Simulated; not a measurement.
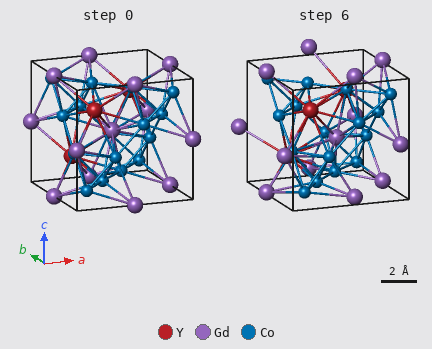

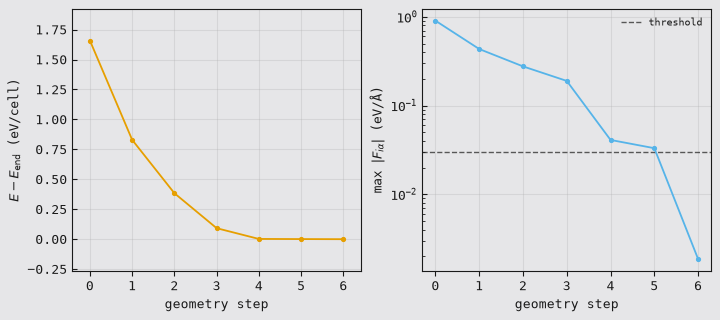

First and last geometry of a relaxation of a defect cell of composition Gd4Y3Co16, with the history of the run. Style: ball-and-stick. Shown: the cell of the calculation (origin shifted), slightly off an axis.

Atoms near the defect were shaken at random by about 0.03 Å in each direction, so part of the fall in energy undoes that.

These are results of DFT PBE, scalar-relativistic, plane waves, PAW, not measurements. Set-up: plane-wave cutoff 420 eV; k-point mesh 3 × 3 × 3; occupations gaussian; smearing width 0.05 eV; collinear spin; atoms relaxed in a fixed cell; force threshold 0.03 eV/Å; at most 40 steps.

**Read the history and describe the run.**

It converged. The largest moves, 0.64 Å, are those of Gd atoms. By element the largest moves are Gd 0.64 Å, Co 0.21 Å, Y 0.01 Å. The lattice vectors keep their values. Among the contacts that change: Co–Gd 2.976 → 3.544 Å, Gd–Y 3.108 → 3.375 Å, Co–Co 2.540 → 2.765 Å, Co–Gd 3.016 → 2.816 Å. Over 6 geometry steps the energy falls by 1.659 eV per cell of the calculation. Largest force component: 0.9 eV/Å at the start, 0.0019 eV/Å at the end.

Limits of the set-up: the periodic images lie only 7.2 Å apart, so the values are limited by the cell's size.

The PBE relaxation behind this (23 atoms in its input) took 13 min of wall time on 8 threads of Arm Neoverse V2, with a peak memory of 4.7 GiB. Command: `dft run input.yaml --threads 8 --pin off --max-ram 14336MiB --backend cpu --events-out ev --progress --plain --runs-dir out`. The host was shared, so the time is rough. The program was a development build.
